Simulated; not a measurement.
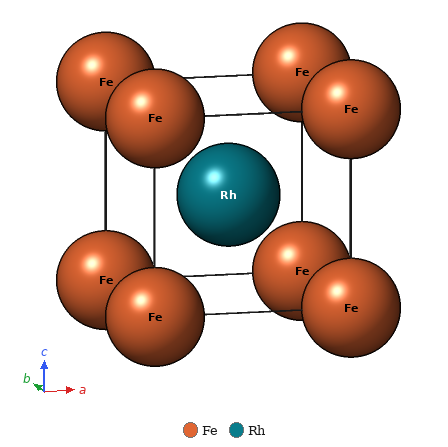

Structure drawing (spheres-only), viewed slightly off an axis. Lines trace the edges of the conventional unit cell.

The box has a = 3.008 Å, b = 3.008 Å, c = 3.008 Å, α = 90.00°, β = 90.00°, γ = 90.00°.

### What composition does the cell have?

FeRh. The cell holds 1 Fe, 1 Rh, counting shared atoms by their share.

### Determine the space group.

Pm-3m (No. 221), with Fe on 1a and Rh on 1b.

### Which prototype does it follow?

Caesium chloride (CsCl, B2) type.

The structure comes from a structure as deposited in the Crystallography Open Database. Earlier steps of the study may have refined or changed the cell and positions. An electronic-structure calculation with the program was run on it.

The run behind this (2 atoms in its input, 2 SCF iterations) took 34 s on one thread of Arm Neoverse V1, with a peak memory of 0.41 GiB. The host was shared with other jobs. The program was a development build.
